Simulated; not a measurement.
Single-point calculation, with input and output: WN₂

- system: WN₂ (P-6m2, 3 atoms in the cell)
- method: DFT, PBEsol, plane waves, PAW, no spin polarisation

The structure derives from a Materials Project entry. The geometry comes from this level: r2SCAN. Figures and captions count atoms from 1; the log counts them from 0 in places.

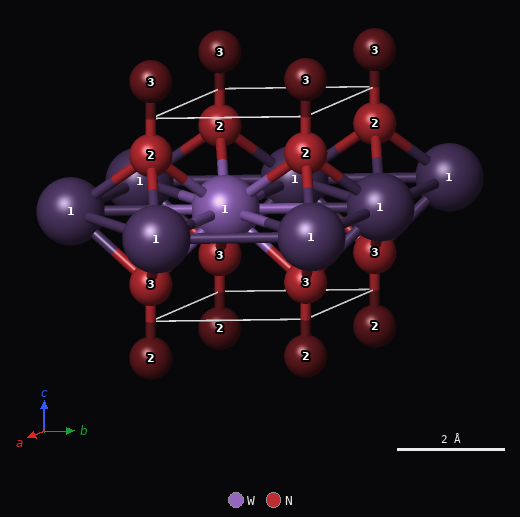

**Figure 1.** The structure as given in the input (ball-and-stick view of the cell of the calculation, seen at an oblique angle; neighbours outside the cell are drawn fainter; atoms are numbered from 1 in the order of the input). An atom can appear more than once, as a periodic image.

Summary:

- outcome: converged
- space group (tolerance 0.01 Å): P-6m2 (187)
- electrons treated: 24
- free energy: −11014.9393 eV
- Fermi energy: 17.696 eV
- gap on the k-point mesh: 1.25 eV
- pressure: −3.60 GPa
- largest force (length of the vector): 0.040 eV/Å
- hardware: 4 threads of Arm Neoverse N1, 112 GiB of memory available, shared host
- wall time: 1.5 s (CPU time 4.6 s)
- peak memory: 0.3 GiB

Spin–orbit coupling is left out, which matters for W.

Input file:
```yaml
crystal:
  lattice:
    - [2.9100206772, 0.0, 0.0]
    - [-1.4550103386, 2.520151832, 0.0]
    - [0.0, 0.0, 3.892818886]
  atoms:
    - { symbol: W, position: [0.6666666667, 0.3333333333, 0.5] }
    - { symbol: "N", position: [0.0, 0.0, 0.8180545148] }
    - { symbol: "N", position: [0.0, 0.0, 0.1819454852] }
kpoints:
  mp_grid: { grid: [9, 9, 4] }
hamiltonian:
  xc: pbesol
scf:
  occupations: { method: fixed }
  n_extra_bands: 4
output:
  forces: true
  stress: true
  eigenvalues: true
  write_density: true
  write_potential: true
  elf: true
  volumetric_format: npy
```

Launched with:
```bash
dft run input.yaml --threads 4 --pin off --max-ram 4608MiB --backend cpu --events-out ev --progress --plain --runs-dir out
```

What the program printed:
```
scf.n_extra_bands = 4 over 12 filled bands (N_el = 24.0): the run solves 16 bands
Engine: dft, aarch64-unknown-linux-gnu
Pseudopotentials: kind: paw
Pseudopotential: W, paw, valence charge 14, recommended cutoff 420 eV (normal), W.paw
Pseudopotential: N, paw, valence charge 5, recommended cutoff 420 eV (normal), N.paw
Functional definition: PBEsol
  exchange = pbesol_x
  correlation = pbesol_c
Crystal: 3 atoms, lattice volume = 28.549 Å³
Basis set: ecut = 420 eV, 565 PW (Γ), exchange–correlation on 40×40×54 points (8 copies of the dense FFT grid, shifted against one another)
Bands: 16, of which v1, the nominal top of the filled ones, is band 12 counted from 1 (11 counted from 0)
Symmetry: 12 space group operations
Space group: P-6m2 (ITA 187), of the structure as read, at distance tolerance 3.1e-5 Å
k-points: 36 of 324 (time reversal used)
Non-local potential: W, projectors of the file, l = 0: 3, l = 1: 2, l = 2: 2, l = 3: 1
Non-local potential: N, projectors of the file, l = 0: 2, l = 1: 2, l = 2: 1
PAW form: soft (Blöchl's): semilocal exchange-correlation on the pseudo side does not see the compensation charge
PAW frozen core: W, regenerated for the run's functional, and the local potential with it (the file was generated under x = pbe(κ = 0.804, μ = 0.2195149727645171), c = pbe(β = 0.06672455060314922))
PAW frozen core: N, regenerated for the run's functional, and the local potential with it (the file was generated under x = pbe(κ = 0.804, μ = 0.2195149727645171), c = pbe(β = 0.06672455060314922))
PAW one-centre angular grid: W, 590 points (default); XC on 64 Gauss nodes
PAW one-centre angular grid: N, 110 points (default); XC on 64 Gauss nodes
Initial density: superposition of atomic densities (neutral atoms: chi_scale 0, normalization atom), corrected by the library's trained network
Initial wavefunctions: pseudopotential atomic-orbital guess
Functional: x = pbesol(κ = 0.804, μ = 0.12345679012345678), c = pbesol(β = 0.046)
SCF iter   1: F=—  HF=-11014.957562 eV  |F-HF|=—  |Δ(HF+E_count)|=         —  Δρ=1.99e-2  dr2=9.95e-2  ethr=1.77e-3  ⟨swp⟩=4.6  Hψ=2709  notcnv=0  defer=60
preconditioner: auto → none  [insulator: Δε(μ)=1.159 eV  Ē_g=11.867 eV  n_scr=8 (ndim 8)  ℏωp=27.8 eV  f_vac=0.001  ε∞_Penn≈6.5]
SCF iter   2: F=—  HF=-11014.962872 eV  |F-HF|=—  |Δ(HF+E_count)|=   5.31e-3  Δρ=1.59e-2  dr2=1.12e-1  ethr=4.15e-4  ⟨swp⟩=2.1  Hψ=1121  notcnv=0  defer=70
SCF iter   3: F=—  HF=-11014.939174 eV  |F-HF|=—  |Δ(HF+E_count)|=   2.37e-2  Δρ=5.08e-3  dr2=2.50e-3  ethr=4.15e-4  ⟨swp⟩=2.1  Hψ=862  notcnv=0  defer=71
SCF iter   4: F=—  HF=-11014.939250 eV  |F-HF|=—  |Δ(HF+E_count)|=   7.63e-5  Δρ=6.30e-4  dr2=4.09e-5  ethr=1.04e-5  ⟨swp⟩=2.7  Hψ=1129  notcnv=0  defer=72
SCF iter   5: F=—  HF=-11014.939260 eV  |F-HF|=—  |Δ(HF+E_count)|=   1.01e-5  Δρ=1.35e-4  dr2=5.34e-6  ethr=1.70e-7  ⟨swp⟩=2.0  Hψ=963  notcnv=0  defer=31
SCF iter   6: F=—  HF=-11014.939258 eV  |F-HF|=—  |Δ(HF+E_count)|=   2.08e-6  Δρ=3.51e-5  dr2=2.77e-7  ethr=2.23e-8  ⟨swp⟩=2.6  Hψ=957  notcnv=0  defer=29
SCF iter   7: F=-11014.939258 eV  HF=-11014.939258 eV  |F-HF|=9.77e-9  |Δ(HF+E_count)|=   6.83e-8  Δρ=6.18e-6  dr2=1.31e-8  ethr=4.17e-10  ⟨swp⟩=12.1  Hψ=4487  notcnv=0
SCF 1 converged in 7 iterations: F = -11014.939258 eV  dr2 = 1.31e-8
  greatest PAW one-centre occupation: 1.000 electrons in one spin orbital (limit 2), on the W atom at site 0 (counted from 0), in its partial waves of l = 0
```

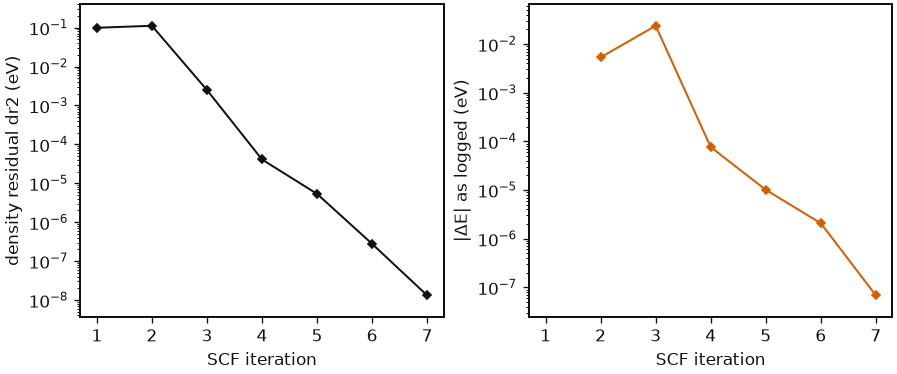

**Figure 2.** Convergence of the self-consistent field: density residual dr2 and size of the energy change against the SCF iteration. The residual falls almost steadily, with no more than small rises.

```
SCF converged after 7 iterations
Free energy (F): -11014.939258 eV
Harris-Foulkes:  -11014.939258 eV  (|F-HF|=9.77e-9)
Internal energy: -11014.939258 eV  (E = F + TS)
E sigma→0 (E₀):  -11014.939258 eV
Fermi energy:    17.696124 eV
--- Per-component energies (eV) ---
  E_band       = -87.305712
  E_kinetic    = 714.763218
  E_local      = -1058.277161  (includes V_loc(G=0)·N_el)
  E_nonlocal   = 92.903157
  E_hartree    = 359.778993
  E_xc         = -384.516420
  E_vxc        = -390.966065  (∫ρ·V_xc dr)
  E_paw        = -8680.784550  (= ΣΔE_a)
  E_vpaw       = -165.283817  (= ΣTr[D̂ρ^β])
  E_aug_tail   = 0.000130  (compensation charges beyond the density's cutoff)
  E_ewald      = -2059.084616
  E_core_change = 0.277990  (= ΣΔE_core)
  E_smearing   = -0.000000  (= −TS)
  E_closure    = 0.000000  (closes the sum)
  Σ components = -11014.939258   (vs F -11014.939258, Δ=0.00e0)
--- Forces (eV/Å), atoms counted from 1 ---
  atom   1  W      0.00000000    -0.00000000     0.00000000
  atom   2  N      0.00000000    -0.00000000     0.03989799
  atom   3  N      0.00000000    -0.00000000    -0.03989799
  max |Σ_I F_I| component: 6.85e-16 eV/Å
--- Stress (GPa, compression-positive) ---
       -3.918100       0.000000       0.000000
        0.000000      -3.918100       0.000000
        0.000000       0.000000      -2.967031
  P = ⅓ Tr σ = -3.6011 GPa (-36.011 kbar)
--- Band table (eV; the first three rows and the last of 36) ---
  k-point 0: bands = ["-56.9768", "-21.2244", "-20.9986", "-20.9986", "-3.0570", "5.7793", "6.3678", "11.5507", "11.5507", "15.5630", "15.5630", "16.5087", "19.0462", "19.0462", "21.1709", "21.9976"]
  k-point 1: bands = ["-56.9766", "-21.2446", "-20.9977", "-20.9977", "-2.6135", "3.1742", "9.4277", "11.8916", "11.8916", "14.4907", "14.4907", "15.9378", "19.8954", "19.8954", "21.4805", "21.9693"]
  k-point 2: bands = ["-56.9764", "-21.2648", "-20.9969", "-20.9969", "-2.0026", "1.7466", "11.9193", "12.6293", "12.6293", "13.2648", "13.2648", "14.3911", "20.1881", "20.1881", "22.3410", "22.3410"]
  k-point 35: bands = ["-56.9078", "-21.6548", "-21.5424", "-21.0581", "-1.6059", "4.1688", "8.7766", "10.2394", "11.5120", "13.8740", "13.9852", "17.6961", "19.2923", "19.5228", "22.0894", "23.3490"]
```

File v_z.tsv:
```
# z_ang	v_es[eV]	v_tot[eV]
# format = dft-planar-average/11
# xc	pbesol
# density_cutoff_ev	1680
# datasets	W=:simpson_from_first_knot:soft:shift=-887417	N=:simpson_from_first_knot:soft:shift=-194789
# lattice	2.910020677	0.000000000	0.000000000
# lattice	-1.455010339	2.520151832	0.000000000
# lattice	0.000000000	0.000000000	3.892818886
# sites	3
# site	74	1.455010339	0.840050611	1.946409443
# site	7	-0.000000000	0.000000000	3.184538065
# site	7	-0.000000000	0.000000000	0.708280821
0.000000	1.747516e1	7.632087e0
0.144178	1.643679e1	6.436690e0
0.288357	1.410690e1	3.511175e0
0.432535	1.151212e1	7.921270e-2
0.576714	9.413926e0	-2.809591e0
0.720892	8.219963e0	-4.626897e0
0.865071	7.817637e0	-5.442472e0
1.009249	7.649274e0	-5.883871e0
1.153428	6.866302e0	-6.928799e0
1.297606	5.063534e0	-9.120277e0
1.441785	2.265105e0	-1.250202e1
1.585963	-9.008859e-1	-1.635867e1
1.730142	-3.368754e0	-1.942413e1
1.874320	-4.675681e0	-2.107774e1
2.018499	-4.675681e0	-2.107774e1
2.162677	-3.368754e0	-1.942413e1
2.306856	-9.008859e-1	-1.635867e1
2.451034	2.265105e0	-1.250202e1
2.595213	5.063534e0	-9.120277e0
2.739391	6.866302e0	-6.928799e0
2.883570	7.649274e0	-5.883871e0
3.027748	7.817637e0	-5.442472e0
3.171926	8.219963e0	-4.626897e0
3.316105	9.413926e0	-2.809591e0
3.460283	1.151212e1	7.921270e-2
3.604462	1.410690e1	3.511175e0
3.748640	1.643679e1	6.436690e0
```

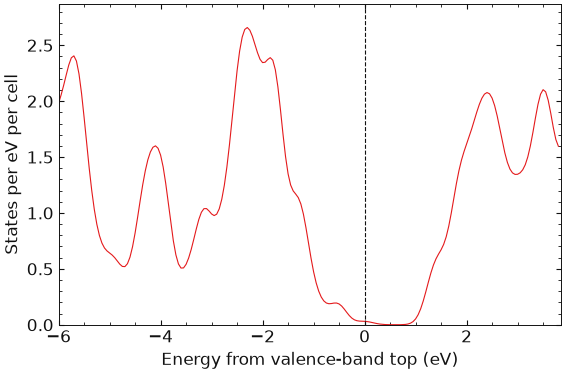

**Figure 3.** Density of states (the curve is built from the levels of the k mesh with Gaussians 0.4 eV wide, which also blur the band edges), with energies from the valence-band top. There is a gap of 1.25 eV on the k-point mesh. Small ripples come from the finite k-point mesh.

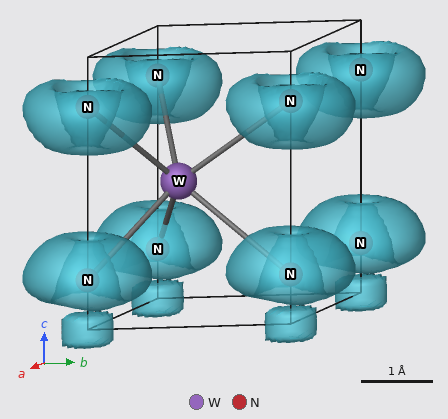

**Figure 4.** Isosurface of the ELF at 0.7 (cyan), seen slightly off an axis. Core shells and regions of very low density are left out. Sticks mark near contacts. The outline is the cell set on symmetry axes. Along the contacts the grid gives the following. N–N (1.42 Å): the ELF peaks at about 0.85 between the atoms (a covalent bond). W–N (2.09 Å): the ELF is about 0.25 at the midpoint. Core electrons are frozen (PAW), so the fields are smoothed inside the atomic spheres.

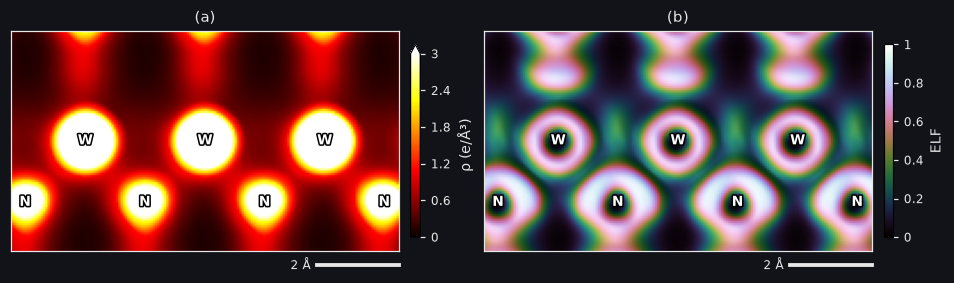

**Figure 5.** (a) valence electron density; (b) ELF on the (011) plane of the conventional cell. The section cuts through W and N sites. W–N (2.09 Å): the density is about 0.8 e/Å³ at the midpoint; the ELF is about 0.25 at the midpoint. W–W (2.91 Å): the density is about 0.34 e/Å³ at the midpoint; the ELF is about 0.30 at the midpoint. Away from the nuclei the density in this plane falls to 0.05 e/Å³ at its lowest. The strong features right at W lie inside the PAW spheres (semicore, d or f shells) and say nothing about bonding.

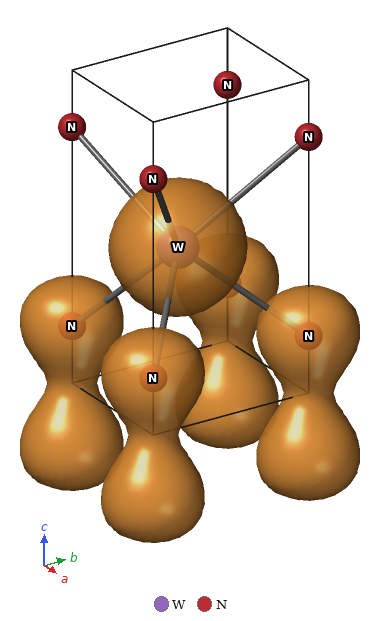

**Figure 6.** Isosurface of the valence charge density (pseudo) at 1.5 e/Å³ (orange), seen slightly off an axis. Sticks mark near contacts. The outline is the cell set on symmetry axes. At this value the density breaks into separate islands; it holds about 55 % of the electrons treated as valence (semicore included). It is pinched off along the W–N (2.09 Å) and W–W (2.91 Å) contacts. On the grid the lowest density along these lines, outside the cores, is 2.1 e/Å³ (N–N, 1.42 Å), 0.79 e/Å³ (W–N, 2.09 Å) and 0.34 e/Å³ (W–W, 2.91 Å).
